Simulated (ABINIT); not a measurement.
Single-point calculation, with input and output: TiSi₂

The run: single-point calculation of TiSi₂ (Immm, 3 atoms in the cell). Method and program: Kohn-Sham DFT of a periodic cell, PBEsol, PseudoDojo NC SR PBEsol v0.4.1 standard, no spin polarisation (ABINIT 10.8.3).

The structure derives from a Materials Project entry.

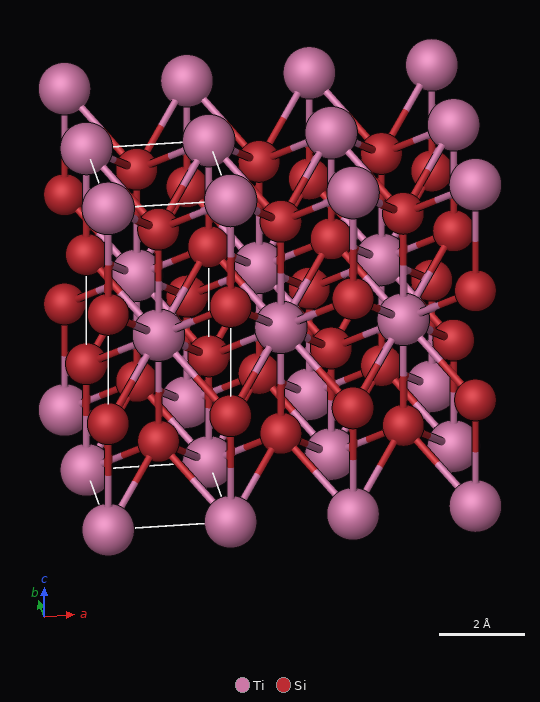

*The structure (ball-and-stick view of the cell 2 times as large as that of the calculation, set on its symmetry axes, repeated 3 × 2 × 1, seen at an oblique angle).*

Input
```
pp_dirpath "./"
pseudos "Ti.upf, Si.upf"

acell 4.7793706975 4.7793706975 4.7793706975 Angstrom
rprim
    -0.3081727895     0.3582333551     0.8813049388
     0.3081727895    -0.3582333551     0.8813049388
     0.3081727895     0.3582333551    -0.8813049388
ntypat 2
znucl 22 14
natom 3
typat 1 2 2
xred
     0.0000000000     0.0000000000     0.0000000000
     0.6700780000     0.6700780000     0.0000000000
     0.3299220000     0.3299220000     0.0000000000
chkprim 0
chksymtnons 0
tolsym 1.0e-6

ecut 38.0

kptopt 1
ngkpt 9 9 9
nshiftk 1
shiftk 0.0 0.0 0.0

ixc -116133

nband 14
occopt 3
tsmear 0.05 eV

nstep 100
tolvrs 1.0e-10

iomode 3
prtwf 0
prtden 0
prteig 0
prtebands 0
enunit 2
```

Machine: 1 thread of Arm Neoverse V2, 24 GiB of memory available, shared host.

Run as:
```bash
abinit run.abi > log 2>&1
```

What the program printed
```
.Version 10.8.3 of ABINIT
 Symmetries : space group Im m m (# 71); Bravais oI (body-center ortho.)
================================================================================
 Values of the parameters that define the memory need of the present run
     intxc =       0    ionmov =       0      iscf =       7    lmnmax =       6
     lnmax =       6     mgfft =      54  mpssoang =       3    mqgrid =    3001
     natom =       3  nloc_mem =       1    nspden =       1   nspinor =       1
    nsppol =       1      nsym =       8    n1xccc =    2501    ntypat =       2
    occopt =       3   xclevel =       2
       mpw =        3247          nfft =      157464          nkpt =         125
================================================================================
================================================================================

--------------------------------------------------------------------------------
------------- Echo of variables that govern the present computation ------------
--------------------------------------------------------------------------------
 -outvars: echo values of preprocessed input variables --------
            acell      9.0317016725E+00  9.0317016725E+00  9.0317016725E+00 Bohr
              amu      4.78800000E+01  2.80855000E+01
          chkprim           0
      chksymtnons           0
             ecut      3.80000000E+01 Hartree
           enunit           2
                       outvar_i_n : Printing only first  50 k-points.
              ixc     -116133
                       outvar_i_n : Printing only first  50 k-points.
         kptrlatt        9    0    0      0    9    0      0    0    9
          kptrlen      5.00998446E+01
            natom           3
            nband          14
            ngfft          54      54      54
             nkpt         125
            nstep         100
             nsym           8
           ntypat           2
                       prtocc : prtvol=0, do not print more k-points.
           occopt           3
           prtden           0
        prtebands           0
           prteig           0
            prtwf           0
            rprim     -3.0817278950E-01  3.5823335510E-01  8.8130493880E-01
                       3.0817278950E-01 -3.5823335510E-01  8.8130493880E-01
                       3.0817278950E-01  3.5823335510E-01 -8.8130493880E-01
          spgroup          71
           tolsym      1.00000000E-06
           tolvrs      1.00000000E-10
           tsmear      1.83746611E-03 Hartree
            typat      1  2  2
                       outvars : Printing only first  50 k-points.
           xangst      0.0000000000E+00  0.0000000000E+00  0.0000000000E+00
                      -6.2407327604E-17 -4.8374210322E-17  5.6448483050E+00
                       2.7095575888E-17  7.1330806411E-17  2.7793176951E+00
            xcart      0.0000000000E+00  0.0000000000E+00  0.0000000000E+00
                      -1.1793275742E-16 -9.1414009066E-17  1.0667217319E+01
                       5.1203217653E-17  1.3479568846E-16  5.2521492606E+00
             xred      0.0000000000E+00  0.0000000000E+00  0.0000000000E+00
                       6.7007800000E-01  6.7007800000E-01 -1.5691260205E-17
                       3.2992200000E-01  3.2992200000E-01  1.5982101910E-17
            znucl       22.00000   14.00000

================================================================================

 chkinp: Checking input parameters for consistency.

================================================================================
== DATASET  1 ==================================================================

--- !DatasetInfo
iteration_state: {dtset: 1, }
dimensions: {natom: 3, nkpt: 125, mband: 14, nsppol: 1, nspinor: 1, nspden: 1, mpw: 3247, }
cutoff_energies: {ecut:  38.0, pawecutdg:  -1.0, }
electrons: {nelect:   2.00000000E+01, charge:   0.00000000E+00, occopt:   3.00000000E+00, tsmear:   1.83746611E-03, }
meta: {optdriver: 0, ionmov: 0, optcell: 0, iscf: 7, paral_kgb: 0, }
...

 Real(R)+Recip(G) space primitive vectors, cartesian coordinates (Bohr,Bohr^-1):
 R(1)= -2.7833247  3.2354568  7.9596833  G(1)=  0.0000000  0.1545377  0.0628166
 R(2)=  2.7833247 -3.2354568  7.9596833  G(2)=  0.1796413  0.0000000  0.0628166
 R(3)=  2.7833247  3.2354568 -7.9596833  G(3)=  0.1796413  0.1545377  0.0000000
 Unit cell volume ucvol=  2.8671820E+02 bohr^3
 Angles (23,13,12)=  1.44101702E+02  1.38016520E+02  5.63996395E+01 degrees

 getcut: wavevector=  0.0000  0.0000  0.0000  ngfft=  54  54  54
         ecut(hartree)=     38.000   => boxcut(ratio)=   2.15468

--- Pseudopotential description ------------------------------------------------
- pspini: atom type   1  psp file is ./Ti.upf
12 -116133 2 -1 1586                          pspcod,pspxc,lmax,lloc,mmax
     nproj     2     2     2

- pspini: atom type   2  psp file is ./Si.upf
12 -116133 2 -1 1510                          pspcod,pspxc,lmax,lloc,mmax
     nproj     2     2     2

   6.09971500E+02                                ecore*ucvol(ha*bohr**3)
--------------------------------------------------------------------------------

================================================================================

--- !BeginCycle
iteration_state: {dtset: 1, }
solver: {iscf: 7, nstep: 100, nline: 4, wfoptalg: 0, }
tolerances: {tolvrs: 1.00E-10, }
...

     iter   Etot(hartree)      deltaE(h)  residm     vres2
 ETOT  1  -67.704119880790    -6.770E+01 1.109E-01 3.126E+02
 ETOT  2  -67.461585223737     2.425E-01 1.093E-01 5.219E+03
 ETOT  3  -67.796414608167    -3.348E-01 1.791E-02 3.229E+02
 ETOT  4  -67.818781485431    -2.237E-02 1.796E-02 1.611E+00
 ETOT  5  -67.818990028105    -2.085E-04 1.272E-02 1.830E-02
 ETOT  6  -67.818999316730    -9.289E-06 6.522E-03 2.225E-02
 ETOT  7  -67.819001426915    -2.110E-06 2.073E-03 2.599E-03
 ETOT  8  -67.819001632644    -2.057E-07 3.769E-03 1.160E-03
 ETOT  9  -67.819001719743    -8.710E-08 2.050E-03 1.213E-05
 ETOT 10  -67.819001722716    -2.973E-09 3.143E-03 6.763E-07
 ETOT 11  -67.819001723129    -4.131E-10 1.546E-03 1.018E-07
 ETOT 12  -67.819001723203    -7.408E-11 1.478E-03 3.899E-09
 ETOT 13  -67.819001723216    -1.320E-11 1.390E-03 4.400E-12

 At SCF step   13       vres2   =  4.40E-12 < tolvrs=  1.00E-10 =>converged.

 Cartesian components of stress tensor (hartree/bohr^3)
  sigma(1 1)=  1.14638520E-04  sigma(3 2)=  0.00000000E+00
  sigma(2 2)=  1.15789799E-04  sigma(3 1)=  0.00000000E+00
  sigma(3 3)=  1.55068615E-04  sigma(2 1)=  0.00000000E+00

--- !ResultsGS
iteration_state: {dtset: 1, }
comment   : Summary of ground state results
lattice_vectors:
- [ -2.7833247,   3.2354568,   7.9596833, ]
- [  2.7833247,  -3.2354568,   7.9596833, ]
- [  2.7833247,   3.2354568,  -7.9596833, ]
lattice_lengths: [   9.03170,    9.03170,    9.03170, ]
lattice_angles: [144.102, 138.017,  56.400, ] # degrees, (23, 13, 12)
lattice_volume:   2.8671820E+02
convergence: {deltae: -1.320E-11, res2:  4.400E-12, residm:  1.390E-03, diffor: null, }
etotal    :  -6.78190017E+01
entropy   :   0.00000000E+00
fermie    :   3.47634009E-01
cartesian_stress_tensor: # hartree/bohr^3
- [  1.14638520E-04,   0.00000000E+00,   0.00000000E+00, ]
- [  0.00000000E+00,   1.15789799E-04,   0.00000000E+00, ]
- [  0.00000000E+00,   0.00000000E+00,   1.55068615E-04, ]
pressure_GPa:  -3.7806E+00
xred      :
- [  0.0000E+00,   0.0000E+00,   0.0000E+00, Ti]
- [  6.7008E-01,   6.7008E-01,  -1.5691E-17, Si]
- [  3.2992E-01,   3.2992E-01,   1.5982E-17, Si]
cartesian_forces: # hartree/bohr
- [  1.44560290E-19,  -0.00000000E+00,  -0.00000000E+00, ]
- [ -5.36671379E-19,  -5.30544845E-19,  -1.17423783E-03, ]
- [  3.92111090E-19,   5.30544845E-19,   1.17423783E-03, ]
force_length_stats: {min:   1.44560290E-19, max:   1.17423783E-03, mean:   7.82825217E-04, }
...

 Integrated electronic density in atomic spheres:
 ------------------------------------------------
 Atom  Sphere_radius  Integrated_density
    1        2.00000          9.57335421
    2        2.00000          1.72441604
    3        2.00000          1.72441604
================================================================================

 ----iterations are completed or convergence reached----

 Mean square residual over all n,k,spin=   57.277E-07; max=  13.899E-04
 reduced coordinates (array xred) for    3 atoms
       0.000000000000      0.000000000000      0.000000000000
       0.670078000000      0.670078000000     -0.000000000000
       0.329922000000      0.329922000000      0.000000000000
 rms dE/dt=  7.6314E-03; max dE/dt=  9.3466E-03; dE/dt below (all hartree)
    1       0.000000000000      0.000000000000      0.000000000000
    2       0.009346561201      0.009346561201     -0.009346561201
    3      -0.009346561201     -0.009346561201      0.009346561201

 cartesian coordinates (angstrom) at end:
    1      0.00000000000000     0.00000000000000     0.00000000000000
    2     -0.00000000000000    -0.00000000000000     5.64484830503210
    3      0.00000000000000     0.00000000000000     2.77931769509341

 cartesian forces (hartree/bohr) at end:
    1      0.00000000000000    -0.00000000000000    -0.00000000000000
    2     -0.00000000000000    -0.00000000000000    -0.00117423782595
    3      0.00000000000000     0.00000000000000     0.00117423782595
 frms,max,avg= 5.5354102E-04 1.1742378E-03   0.000E+00  0.000E+00  0.000E+00 h/b

 cartesian forces (eV/Angstrom) at end:
    1      0.00000000000000    -0.00000000000000    -0.00000000000000
    2     -0.00000000000000    -0.00000000000000    -0.06038173676012
    3      0.00000000000000     0.00000000000000     0.06038173676012
 frms,max,avg= 2.8464224E-02 6.0381737E-02   0.000E+00  0.000E+00  0.000E+00 e/A
 length scales=  9.031701672464  9.031701672464  9.031701672464 bohr
              =  4.779370697500  4.779370697500  4.779370697500 angstroms
 Fermi (or HOMO) energy (hartree) =   0.34763   Average Vxc (hartree)=  -0.42955
 Eigenvalues (hartree) for nkpt= 125  k points:
 kpt#   1, nband= 14, wtk=  0.00137, kpt=  0.0000  0.0000  0.0000 (reduced coord)
  -1.71091   -0.84520   -0.84436   -0.83531   -0.11395    0.17297    0.19557    0.26861
   0.32443    0.37530    0.42220    0.43617    0.46272    0.48896
      occupation numbers for kpt#   1
   2.00000    2.00000    2.00000    2.00000    2.00000    2.00000    2.00000    2.00000
   1.99999    0.00000    0.00000    0.00000    0.00000    0.00000
 prteigrs : prtvol=0 or 1, do not print more k-points.

 Fermi (or HOMO) energy (eV) =   9.45960   Average Vxc (eV)= -11.68872
 Eigenvalues (   eV  ) for nkpt= 125  k points:
 kpt#   1, nband= 14, wtk=  0.00137, kpt=  0.0000  0.0000  0.0000 (reduced coord)
 -46.55611  -22.99901  -22.97618  -22.72981   -3.10077    4.70663    5.32162    7.30916
   8.82813   10.21236   11.48870   11.86886   12.59135   13.30516
 prteigrs : prtvol=0 or 1, do not print more k-points.

--- !EnergyTerms
iteration_state     : {dtset: 1, }
comment             : Components of total free energy in Hartree
kinetic             :  2.67301460914873E+01
hartree             :  1.62592669202925E+01
xc                  : -1.18495025463516E+01
Ewald energy        : -4.87753052529747E+01
psp_core            :  2.12742514007286E+00
local_psp           : -5.39421199647706E+01
non_local_psp       :  1.63146334355156E+00
internal            : -6.78186262686928E+01
'-kT*entropy'       : -3.75454523324501E-04
total_energy        : -6.78190017232161E+01
total_energy_eV     : -1.84544905070728E+03
band_energy         : -6.15772711225480E+00
...

 Cartesian components of stress tensor (hartree/bohr^3)
  sigma(1 1)=  1.14638520E-04  sigma(3 2)=  0.00000000E+00
  sigma(2 2)=  1.15789799E-04  sigma(3 1)=  0.00000000E+00
  sigma(3 3)=  1.55068615E-04  sigma(2 1)=  0.00000000E+00

-Cartesian components of stress tensor (GPa)         [Pressure= -3.7806E+00 GPa]
- sigma(1 1)=  3.37278170E+00  sigma(3 2)=  0.00000000E+00
- sigma(2 2)=  3.40665352E+00  sigma(3 1)=  0.00000000E+00
- sigma(3 3)=  4.56227617E+00  sigma(2 1)=  0.00000000E+00

== END DATASET(S) ==============================================================
================================================================================

 -outvars: echo values of variables after computation  --------
            acell      9.0317016725E+00  9.0317016725E+00  9.0317016725E+00 Bohr
           etotal     -6.7819001723E+01
            fcart      1.4456028966E-19 -0.0000000000E+00 -0.0000000000E+00
                      -5.3667137933E-19 -5.3054484504E-19 -1.1742378259E-03
                       3.9211108967E-19  5.3054484504E-19  1.1742378259E-03
            rprim     -3.0817278950E-01  3.5823335510E-01  8.8130493880E-01
                       3.0817278950E-01 -3.5823335510E-01  8.8130493880E-01
                       3.0817278950E-01  3.5823335510E-01 -8.8130493880E-01
           strten      1.1463851992E-04  1.1578979949E-04  1.5506861529E-04
                       0.0000000000E+00  0.0000000000E+00  0.0000000000E+00
           xangst      0.0000000000E+00  0.0000000000E+00  0.0000000000E+00
                      -6.2407327604E-17 -4.8374210322E-17  5.6448483050E+00
                       2.7095575888E-17  7.1330806411E-17  2.7793176951E+00
             xred      0.0000000000E+00  0.0000000000E+00  0.0000000000E+00
                       6.7007800000E-01  6.7007800000E-01 -1.5691260205E-17
                       3.2992200000E-01  3.2992200000E-01  1.5982101910E-17
 Calculation completed.
```

Results in brief

```tsv
quantity	value
outcome	converged
space group (tolerance 0.01 Å)	Immm (71)
electrons treated	20
free energy	−1845.4491 eV
Fermi energy	9.460 eV
gap on the k-point mesh	none (metallic)
pressure	−3.78 GPa
largest force (length of the vector)	0.060 eV/Å
wall time	5.5 min
peak memory	0.19 GiB
```
